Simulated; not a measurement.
**What a change does: single-point calculation on MgO**

System: MgO (4 atoms in the cell).
Method of the first run: DFT r2SCAN, scalar-relativistic, plane waves, PAW, no spin polarisation.

The structure derives from a Materials Project entry. Text and figures count atoms from 1; the logs count them from 0 in places.

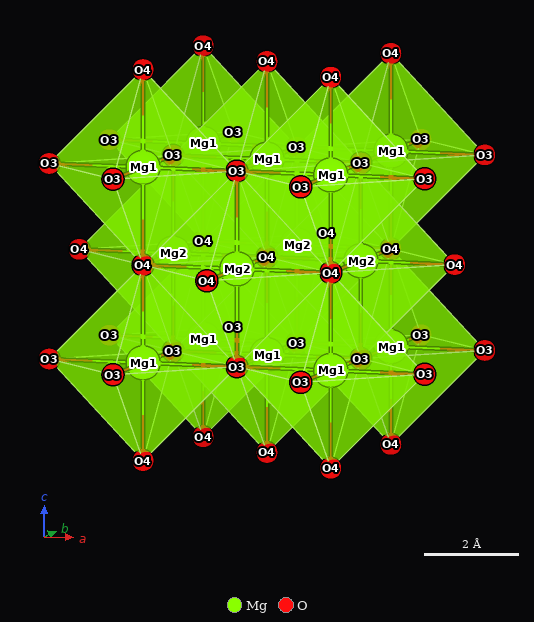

Figure 1. The input geometry (polyhedral view of the cell 2 times as large as that of the calculation, set on its symmetry axes, seen slightly off an axis; polyhedra are completed across the faces of the cell; atoms are numbered from 1 in the order of the input).

The input, the first run:
```yaml
crystal:
  lattice:
    - [2.1022009521, 2.1022009521, 0.0]
    - [-2.1022009521, 2.1022009521, 0.0]
    - [0.0, 0.0, 4.2044019043]
  atoms:
    - { symbol: Mg, position: [0.0, 0.0, 0.0] }
    - { symbol: Mg, position: [0.5, 0.5, 0.5] }
    - { symbol: O, position: [0.5, 0.5, 0.0] }
    - { symbol: O, position: [0.0, 0.0, 0.5] }
basis:
  ecutwfc: 500
kpoints:
  mp_grid: { grid: [8, 8, 6] }
  band_path: { path: [VBM, CBM], npoints: 2 }
hamiltonian:
  xc: r2scan
scf:
  occupations: { method: gaussian, width: 0.02 }
output:
  forces: true
  stress: true
  eigenvalues: true
checkpoint:
  read: start.run
  write: ck
  compress: false
  write_wavefunctions: false
  write_every: 100000
```

Command:
```bash
dft run input.yaml --threads 1 --pin off --max-ram 2560MiB --backend cpu --events-out ev --progress --plain --runs-dir out
```

Hardware: 1 thread of Intel Xeon @ 2.50GHz (Skylake/Cascade Lake), 32 GiB of memory available, shared host.

Output, shortened to warnings, some set-up lines, iterations and results (the first run):
```
Basis set: ecut = 500 eV, 927 PW (Γ), exchange–correlation on 96×96×128 points (64 copies of the dense FFT grid, shifted against one another)
Symmetry: 32 space group operations
k-points: 60 of 384
Initial density: read from a saved state, or passed on in memory by an earlier SCF of this step, an earlier step, the calling program or the single point that the run made first
[...]
SCF iter   1: F=—  HF=-4996.669994 eV  |F-HF|=—  |Δ(HF+E_count)|=         —  Δρ=9.07e-6  dr2=5.87e-9  dr2_τ=2.08e-9  ethr=2.82e-8  ⟨swp⟩=3.9  Hψ=8581  notcnv=0
SCF iter   2: F=-4996.669994 eV  HF=-4996.669994 eV  |F-HF|=4.99e-10  |Δ(HF+E_count)|=   6.72e-8  Δρ=4.32e-6  dr2=1.37e-9  dr2_τ=4.74e-10  ethr=1.83e-11  ⟨swp⟩=5.2  Hψ=4460  …
SCF 1 converged in 2 iterations: F = -4996.669994 eV  dr2 = 1.37e-9
NSCF: frozen V_eff on 40 k-points
NSCF: frozen V_eff on 40 k-points
NSCF: frozen V_eff on 40 k-points
NSCF: frozen V_eff on 4 k-points
NSCF: frozen V_eff on 6 k-points
NSCF: frozen V_eff on 5 k-points
NSCF: frozen V_eff on 5 k-points
NSCF: frozen V_eff on 5 k-points
NSCF: frozen V_eff on 5 k-points
NSCF: frozen V_eff on 3 k-points
SCF converged after 2 iterations
Free energy (F): -4996.669994 eV
Harris-Foulkes:  -4996.669994 eV  (|F-HF|=4.99e-10)
Internal energy: -4996.669994 eV  (E = F + TS)
E sigma→0 (E₀):  -4996.669994 eV
Fermi energy:    10.627663 eV
--- Per-component energies (eV) ---
  E_band       = -622.480600
  E_kinetic    = 513.493806
  E_local      = -3203.124839  (includes V_loc(G=0)·N_el)
  E_nonlocal   = 285.076390
  E_hartree    = 1109.985379
  E_xc         = -206.587026
  E_vxc        = -298.140759  (∫ρ·V_xc dr)
  E_paw        = -911.967834  (= ΣΔE_a)
  E_vpaw       = -159.031428  (= ΣTr[D̂ρ^β])
  E_aug_tail   = 0.002064  (compensation charges beyond the density's cutoff)
  E_vtau       = 19.274068  (kinetic-family band-sum trace: ∫τ·v_τ [+ j·A + Jᵃ·Aᵃ] dr)
  E_ewald      = -2583.431637
  E_core_change = -0.116298  (= ΣΔE_core)
  E_smearing   = -0.000000  (= −TS)
  E_closure    = -0.000000  (closes the sum)
  Σ components = -4996.669994   (vs F -4996.669994, Δ=0.00e0)
--- Forces (eV/Å), atoms counted from 1 ---
  atom   1  Mg     0.00000000    -0.00000000     0.00000000
  atom   2  Mg     0.00000000    -0.00000000     0.00000000
  atom   3  O      0.00000000    -0.00000000     0.00000000
  atom   4  O      0.00000000    -0.00000000    -0.00000000
  max |Σ_I F_I| component: 1.41e-28 eV/Å
--- Stress (GPa, compression-positive) ---
        0.006086      -0.000000      -0.000000
        0.000000       0.006086      -0.000000
       -0.000000      -0.000000       0.005724
  P = ⅓ Tr σ = 0.0060 GPa (0.060 kbar)
```

The second run used a changed input.

The two runs side by side:

| quantity | the first run | the second run |
| --- | --- | --- |
| outcome | converged | converged |
| free energy per atom (eV) | −1249.1675 | −1249.1602 |
| gap on the mesh (eV) | 5.68 | 5.51 |
| pressure (GPa) | 0.01 | 0.02 |
| largest force (eV/Å) | 0.000 | 0.000 |
| irreducible k-points | 60 | 130 |
| plane waves at Γ | 927 | 955 |
| wall time (shared host) | 8.1 s | 15 s |

What was changed in the input?

The change (lines with − go, lines with + come):
```diff
-    - [0.0, 0.0, 4.2044019043]
+    - [0.1189184439, 0.1189184439, 4.2044019043]
```

With the same functional and potentials, the second run lies 7.3 meV per atom higher. The gap on the mesh goes from 5.68 to 5.51 eV. The irreducible k-points go from 60 to 130. The plane waves at Γ go from 927 to 955. On the same kind of shared host the second run took about 1.9 times as long.

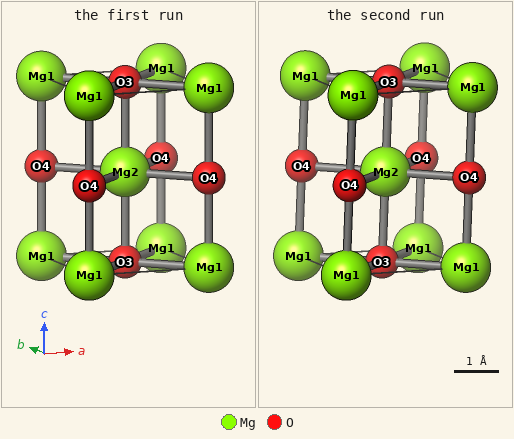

Figure 2. The two input geometries at one scale (ball-and-stick view of the cell of the calculation, seen slightly off an axis). No atom moves by more than 0.005 Å relative to the cell. The drawn cell changes at constant volume: a = b stay at 2.973 Å, c 4.204 → 4.208 Å (+0.1 %), β 90.0° → 87.7°.

Output, shortened to warnings, some set-up lines, iterations and results (the second run):
```
Basis set: ecut = 500 eV, 955 PW (Γ), exchange–correlation on 96×96×128 points (64 copies of the dense FFT grid, shifted against one another)
Symmetry: 8 space group operations
k-points: 130 of 384
Initial density: read from a saved state, or passed on in memory by an earlier SCF of this step, an earlier step, the calling program or the single point that the run made first
[...]
SCF iter   1: F=—  HF=-4996.640967 eV  |F-HF|=—  |Δ(HF+E_count)|=         —  Δρ=9.09e-6  dr2=5.87e-9  dr2_τ=2.12e-9  ethr=2.90e-8  ⟨swp⟩=4.0  Hψ=18532  notcnv=0
SCF iter   2: F=-4996.640967 eV  HF=-4996.640967 eV  |F-HF|=5.40e-10  |Δ(HF+E_count)|=   4.62e-8  Δρ=4.25e-6  dr2=1.35e-9  dr2_τ=4.68e-10  ethr=1.83e-11  ⟨swp⟩=5.2  Hψ=9721  …
SCF 1 converged in 2 iterations: F = -4996.640967 eV  dr2 = 1.35e-9
NSCF: frozen V_eff on 80 k-points
NSCF: frozen V_eff on 80 k-points
NSCF: frozen V_eff on 80 k-points
NSCF: frozen V_eff on 30 k-points
NSCF: frozen V_eff on 8 k-points
NSCF: frozen V_eff on 7 k-points
NSCF: frozen V_eff on 7 k-points
NSCF: frozen V_eff on 7 k-points
NSCF: frozen V_eff on 7 k-points
NSCF: frozen V_eff on 3 k-points
SCF converged after 2 iterations
Free energy (F): -4996.640967 eV
Harris-Foulkes:  -4996.640967 eV  (|F-HF|=5.40e-10)
Internal energy: -4996.640967 eV  (E = F + TS)
E sigma→0 (E₀):  -4996.640967 eV
Fermi energy:    10.697973 eV
--- Per-component energies (eV) ---
  E_band       = -622.485225
  E_kinetic    = 513.479172
  E_local      = -3202.709560  (includes V_loc(G=0)·N_el)
  E_nonlocal   = 285.079039
  E_hartree    = 1109.779169
  E_xc         = -206.580252
  E_vxc        = -298.131900  (∫ρ·V_xc dr)
  E_paw        = -911.968143  (= ΣΔE_a)
  E_vpaw       = -159.035648  (= ΣTr[D̂ρ^β])
  E_aug_tail   = 0.002100  (compensation charges beyond the density's cutoff)
  E_vtau       = 19.273868  (kinetic-family band-sum trace: ∫τ·v_τ [+ j·A + Jᵃ·Aᵃ] dr)
  E_ewald      = -2583.606193
  E_core_change = -0.116298  (= ΣΔE_core)
  E_smearing   = -0.000000  (= −TS)
  E_closure    = -0.000000  (closes the sum)
  Σ components = -4996.640967   (vs F -4996.640967, Δ=0.00e0)
--- Forces (eV/Å), atoms counted from 1 ---
  atom   1  Mg     0.00000000    -0.00000000     0.00000000
  atom   2  Mg     0.00000000    -0.00000000    -0.00000000
  atom   3  O      0.00000000    -0.00000000     0.00000000
  atom   4  O      0.00000000    -0.00000000     0.00000000
  max |Σ_I F_I| component: 8.31e-29 eV/Å
--- Stress (GPa, compression-positive) ---
       -0.116003      -0.336133      -4.417017
       -0.336133      -0.116003      -4.417017
       -4.417014      -4.417014       0.287582
  P = ⅓ Tr σ = 0.0185 GPa (0.185 kbar)
```
